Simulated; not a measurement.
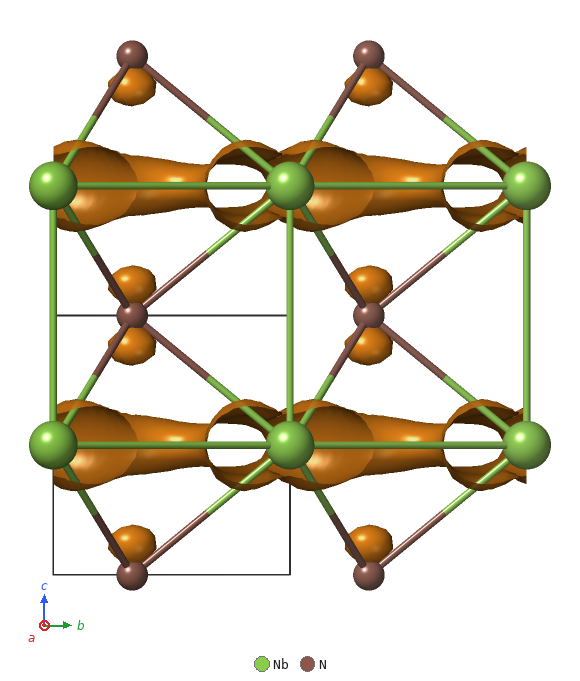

Figure 1: NbN. Density of the Kohn–Sham states from −0.25 to +0.25 eV about the Fermi level (the states at the Fermi level), scaled to one electron a cell: orange surface at 0.1 1/Å³, in the conventional cell, repeated, seen along the a axis.

Space group P-6m2; the calculation finds a residual pressure of about 17 GPa at this fixed cell. So large a residual pressure suggests that the database cell is idealised or belongs to other conditions.

Theory: DFT PBE, scalar-relativistic, plane waves, PAW.

In a PAW calculation such maps are meaningful between the atoms, not at the nuclei.

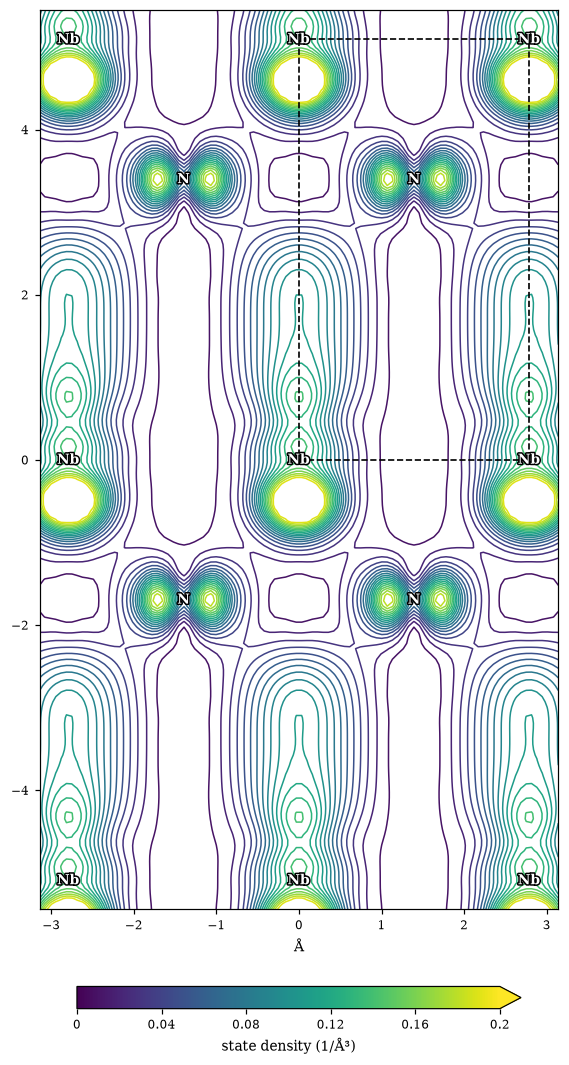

The same field as a map on the (110) plane of the conventional cell.

**Which atoms and orbitals make up these states?**

Projected on a minimal set of atomic orbitals (Löwdin), they are Nb 4d (80 %) and N 2p (15 %).
- In space (atomic cells sized by Bader volumes) the density divides as Nb about 75 % and N about 25 %.
- It nearly vanishes midway along the shortest Nb–Nb contact.

Run time: 1.8 s on 2 threads of Arm Neoverse V2, on a shared host, peak memory 0.38 GiB.
